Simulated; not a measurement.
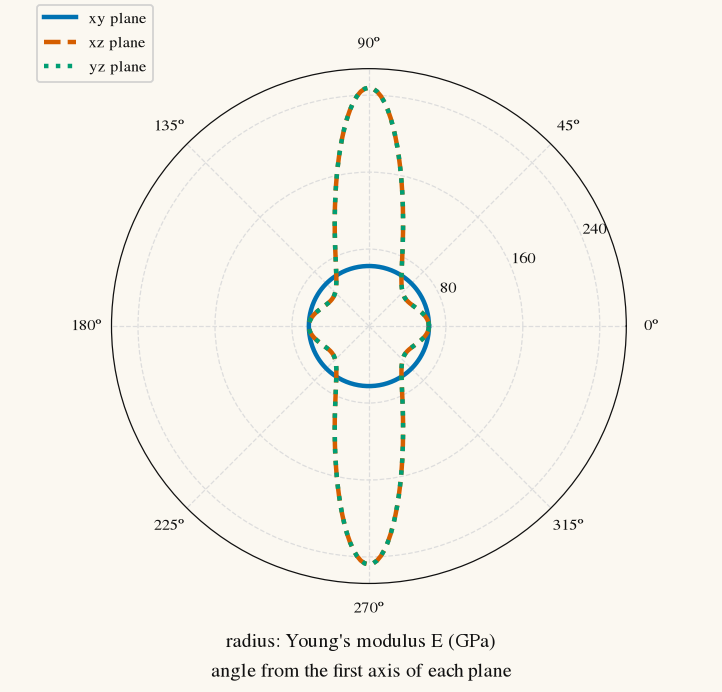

The picture above shows the Young's modulus as a function of direction in the xy, xz and yz planes for La₂O₃, space group P6/mmm (No. 191).

Structure:
```xyz
5
Lattice="6.3711 0.0000 0.0000 -3.1856 5.5175 0.0000 0.0000 0.0000 3.2870" Properties=species:S:1:pos:R:3 pbc="T T T"
La    0.0000    3.6784    1.6434
La    3.1856    1.8392    1.6436
O     1.5929    2.7589    0.0000
O     3.1854    0.0000    0.0000
O    -1.5927    2.7586    0.0000
```

Computed with an electronic-structure code: plane-wave density functional theory, PAW datasets, Gaussian smearing 0.05 eV: elastic constants from the stress of strained cells with relaxed atoms, Voigt order in the Cartesian frame of the cell vectors, engineering shear strains. Level: PBE, no spin polarisation.

```
     setting     value
     PAW set    soft_2
 wave cutoff    420 eV
      k mesh     6×6×8
symmetry use  detected
```

This calculation gives: bulk modulus 88.2 GPa, shear modulus 26.3 GPa, least Young's modulus over all directions 47.4 GPa and largest 247.7 GPa.

Now the level changes from PBE to r2SCAN, and the cell is that level's own (22.93 against 23.11 Å³/atom). The second calculation uses wave cutoff 500.0 eV and k mesh 4×4×8. What happens?

The bulk modulus rises from 88.2 to 93.9 GPa (+6.5 %), the shear modulus rises from 26.3 to 28.1 GPa (+6.8 %), the least Young's modulus over all directions rises from 47.4 to 52.7 GPa (+11 %) and the largest rises from 247.7 to 258.7 GPa (+4.4 %).

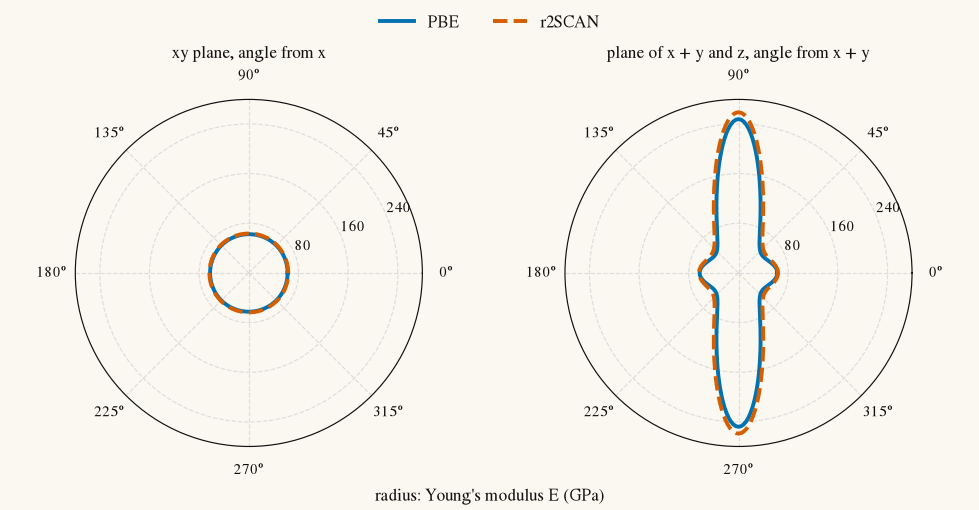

The two results together.

For both, limits of the calculation: the potential is rough where the density is thin (voids or gaps).

Wall-clock times with 5 atoms in the input: r2SCAN elastic-constant run, 80 s on 4 threads of Intel Xeon at 2.8 GHz (Skylake/Cascade Lake); PBE elastic-constant run, 2.2 min on 4 threads of AMD EPYC 7R13 (Zen 3). Launch command: `dft run input.yaml --threads 4 --pin off --max-ram 8192MiB --backend cpu --events-out ev --progress --plain --runs-dir out`. Each time covers all that its run computed. The hosts were shared with other jobs. The program was a development build.
